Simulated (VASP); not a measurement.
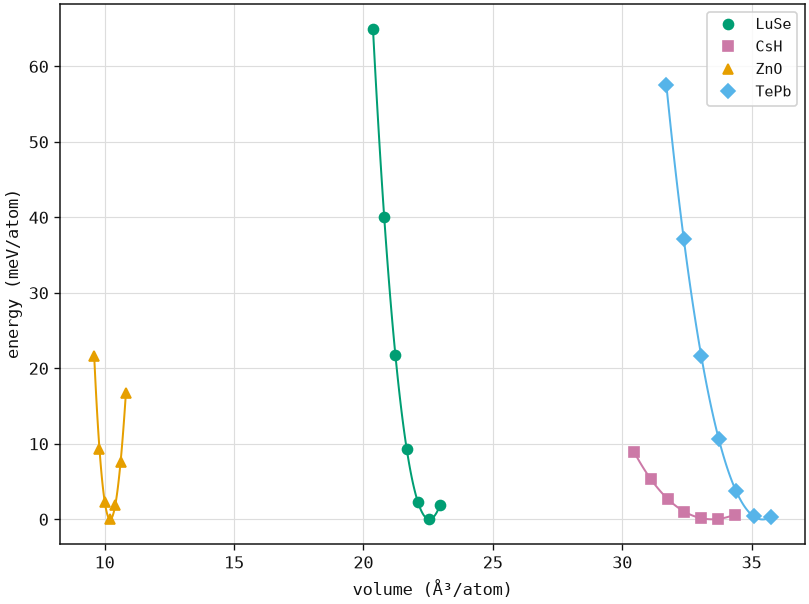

The plot gives the computed energy against volume, with one curve for each compound, for CsH, LuSe, TePb and ZnO (all in space group Fm-3m (No. 225)).

How it was computed, with VASP 6.6.1: plane-wave DFT, no spin polarisation; energies at scaled volumes of the given cell, shape and fractions fixed, counted from the fit's minimum, third-order Birch-Murnaghan fit. Level: PBE.

occupations Fermi–Dirac; smearing width 0.05 eV; potentials VASP PAW PBE potentials, recommended; wave cutoff 520 eV.

Settings that differ: LuSe: k mesh 8×8×8; CsH: k mesh 7×7×7; ZnO: k mesh 11×11×11; TePb: k mesh 7×7×7.

Tabulate the plotted points.

LuSe:
```
volume (Å³/atom)  energy (meV/atom)
           20.37              65.01
           20.80              40.09
           21.24              21.76
           21.67               9.36
           22.10               2.31
           22.54               0.03
           22.97               1.95
```

CsH:
```
volume (Å³/atom)  energy (meV/atom)
           30.46               8.95
           31.10               5.33
           31.75               2.73
           32.40               1.02
           33.05               0.16
           33.70               0.04
           34.34               0.62
```

ZnO:
```
volume (Å³/atom)  energy (meV/atom)
            9.60              21.69
            9.80               9.36
           10.01               2.32
           10.21               0.00
           10.41               1.91
           10.62               7.63
           10.82              16.70
```

TePb:
```
volume (Å³/atom)  energy (meV/atom)
           31.71              57.57
           32.38              37.13
           33.05              21.67
           33.73              10.69
           34.40               3.74
           35.08               0.41
           35.75               0.36
```

Note: spin-orbit coupling left out, heavy elements (TePb).

Wall times with 2 atoms in the input: PBE single point (4 runs), 9.3 to 45 s each; PBE equation of state (28 runs), 11 s to 4 min each. They ran on one MPI rank of various AMD EPYC and Intel Xeon processors. Launch command: `mpirun -np 1 vasp_std > vasp.out`. Each time covers all that its run computed. The hosts were shared, so the times are rough.
